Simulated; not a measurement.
**SnO2: density, localisation and related maps**

Input file:

```
crystal:
  lattice:
    - [-1.9995434675, 1.9995434675, 5.1020851542]
    - [1.9995434675, -1.9995434675, 5.1020851542]
    - [1.9995434675, 1.9995434675, -5.1020851542]
  atoms:
    - { symbol: Sn, position: [0.7544204264, 0.2544204264, 0.5088408528] }
    - { symbol: Sn, position: [-0.0044204264, -0.0044204264, -0.0088408528] }
    - { symbol: O, position: [0.8012200506, 0.7987586614, 0.0072460562] }
    - { symbol: O, position: [0.9487799494, 0.4512413386, 0.4927539438] }
    - { symbol: O, position: [0.2060260056, 0.2084873948, 0.0072460562] }
    - { symbol: O, position: [0.5439739944, 0.0415126052, 0.4927539438] }
basis:
  ecutwfc: 500
kpoints:
  mp_grid: { grid: [10, 10, 10] }
hamiltonian:
  xc: r2scan
scf:
  occupations: { method: gaussian, width: 0.05 }
output:
  forces: true
  stress: true
  eigenvalues: true
  write_density: true
  write_potential: true
  elf: true
  volumetric_format: npy
```

Launched as:

```sh
dft run input.yaml --threads 2 --pin off --max-ram 5120MiB --backend cpu --events-out ev --progress --plain --runs-dir out
```

Below, planes, directions and counts refer to the conventional cell (a = 5.66 Å, b = 5.66 Å, c = 5.83 Å, α = 90.00°, β = 119.00°, γ = 90.00°).

Space group C2/c; a cell that goes back to a database of computed crystals (as listed there, or changed since), not necessarily the ambient phase.

Level of theory: DFT r2SCAN, scalar-relativistic, plane waves, PAW.

In a PAW calculation such maps are meaningful between the atoms, not at the nuclei.

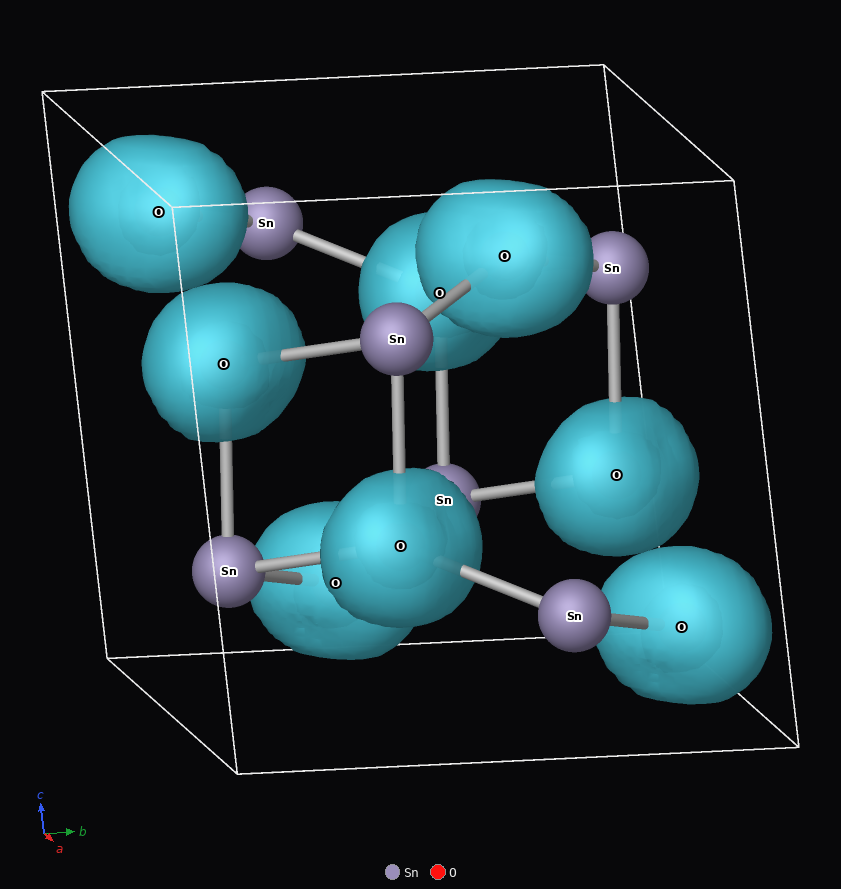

Figure 1. Isosurface of the ELF at 0.75 (cyan), seen slightly off an axis. Core shells and regions of very low density are left out. Sticks mark near contacts.

Question: Identify the bonds, lone pairs and shells in this picture.

Answer: The ELF exceeds this value in eight regions wrapped around O (the valence shell of each), counted in one cell of 12 atoms. Regions shared between cells count once.


Sn–O (2.05 Å): the ELF peaks at about 0.80 in the valence shell of O, 0.6 Å from its nucleus, and is about 0.25 at the midpoint; no localised pair shows between them.

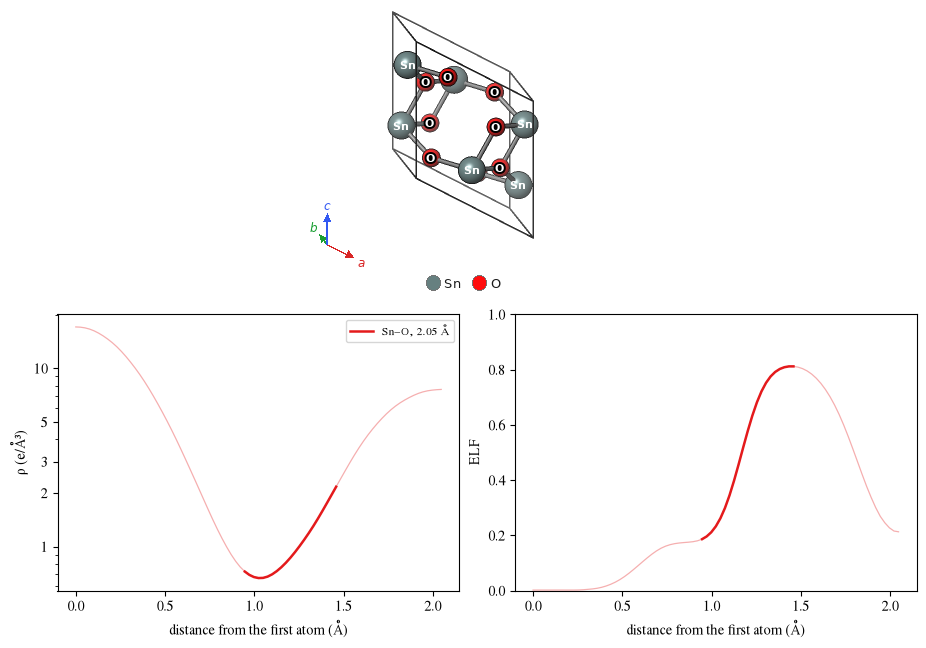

Figure 2. Valence electron density and ELF along straight lines between neighbouring atoms. Thin, pale parts lie inside the atomic spheres. The structure is drawn too.

Question: What can be read from the curves?

Answer: Sn–O (2.05 Å): the density is about 0.67 e/Å³ at the midpoint; the ELF peaks at about 0.80 in the valence shell of O, 0.6 Å from its nucleus, and is about 0.25 at the midpoint: no shared electron pair shows on this line.

Question: Does the calculation give a band gap?

Answer: It is gapped, with a Kohn–Sham gap of 2.3 eV at the computed k-points (the band edges may lie off the mesh, which would make the gap smaller).

Run time: a run of the r2SCAN single point behind this (6 atoms in its input) took 27 s of wall time on 2 threads of Intel Xeon 6975P-C (Granite Rapids), with a peak memory of 1.3 GiB. The host was shared, so the time is rough. The program was a development build.
